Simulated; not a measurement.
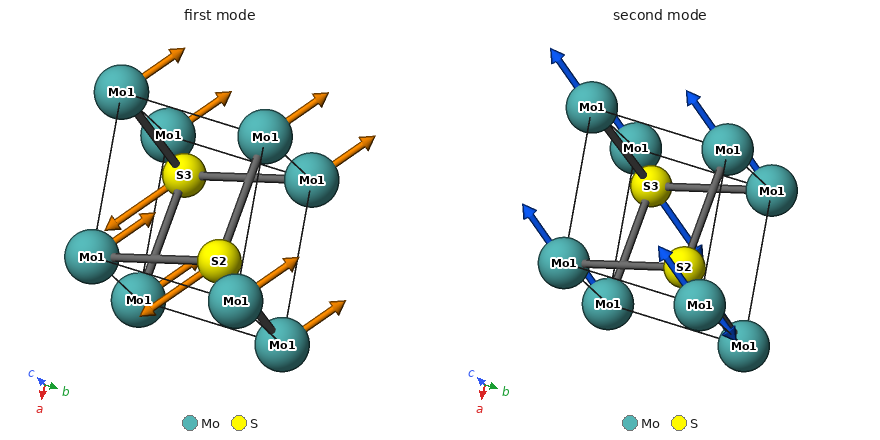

The system is MoS₂ (R-3m, No. 166; 3 atoms in the cell); the picture shows the reference structure; its two panels give the patterns of the first and the second mode as arrows. 
- The energy is mapped over two normal modes frozen in (zone-centre modes of the 3-atom cell of this scan).
- The first coordinate is: amplitude of mode 4 (244 cm⁻¹), largest displacement; the second: amplitude of mode 5 (244 cm⁻¹), largest displacement.
- Nothing is relaxed (the cell and all other modes fixed).
- Grid: 7 × 7 points; 16 points were computed and 33 follow by symmetry.
- Points are written as (first, second).
- All energies are given in eV per cell relative to the lowest grid point.
- All numbers below come from DFT PBEsol+D3(BJ), scalar-relativistic, plane waves, PAW. Settings: cutoff 420 eV, k-mesh 15×15×15, gaussian smearing 0.15 eV, no spin polarisation.

Its coordinates:

```yaml
crystal:
  lattice:
    - [1.53990, 0.88906, 5.79705]
    - [-1.53990, 0.88906, 5.79705]
    - [0.00000, -1.77813, 5.79705]
  atoms:
    - { symbol: Mo, position: [0.00000, 0.00000, 0.00000] }
    - { symbol: S, position: [0.75923, 0.75923, 0.75923] }
    - { symbol: S, position: [0.24077, 0.24077, 0.24077] }
```

Range: amplitude of mode 4 (244 cm⁻¹), largest displacement from −0.160 to 0.160 Å; amplitude of mode 5 (244 cm⁻¹), largest displacement from −0.160 to 0.160 Å.

What landscape does the calculation give?

The lowest grid point is at (0.000 Å, 0.000 Å). No other kind of well shows on this grid. The highest grid point, (−0.160 Å, −0.160 Å), lies 0.817 eV above the lowest.

| second ↓, first → | −0.160 | −0.107 | −0.053 | 0.000 | 0.053 | 0.107 | 0.160 |
| --- | --- | --- | --- | --- | --- | --- | --- |
| 0.160 | 0.817 | 0.570 | 0.427 | 0.381 | 0.427 | 0.570 | 0.817 |
| 0.107 | 0.574 | 0.334 | 0.198 | 0.155 | 0.198 | 0.334 | 0.574 |
| 0.053 | 0.428 | 0.198 | 0.073 | 0.035 | 0.073 | 0.198 | 0.428 |
| 0.000 | 0.379 | 0.155 | 0.035 | 0.000 | 0.035 | 0.155 | 0.379 |
| −0.053 | 0.428 | 0.198 | 0.073 | 0.035 | 0.073 | 0.198 | 0.428 |
| −0.107 | 0.574 | 0.334 | 0.198 | 0.155 | 0.198 | 0.334 | 0.574 |
| −0.160 | 0.817 | 0.570 | 0.427 | 0.381 | 0.427 | 0.570 | 0.817 |

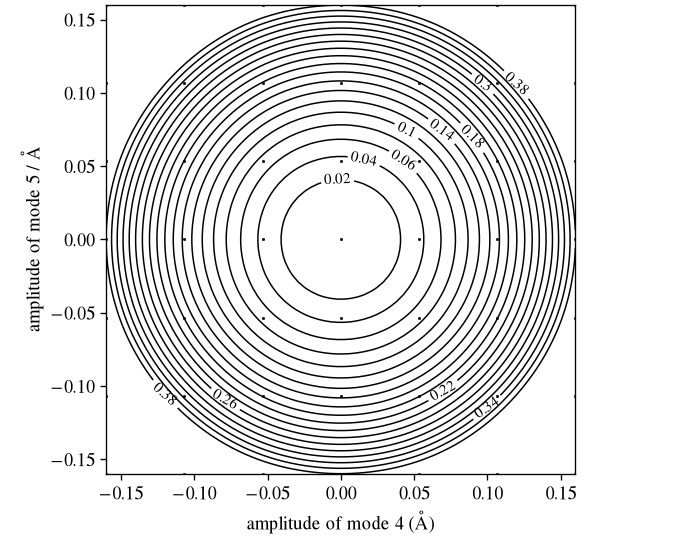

Drawn: contour lines labelled in eV (none above 0.38), dots at the grid points. Between grid points the surface is interpolated.

Each point was launched as `dft run input.yaml --threads 2 --pin off --max-ram 4096MiB --backend cpu --events-out ev --progress --plain --runs-dir out`. The whole map (16 points run) took 27 min on 2 threads of Arm Neoverse N1 (shared host).

PAW datasets: the set soft_1.
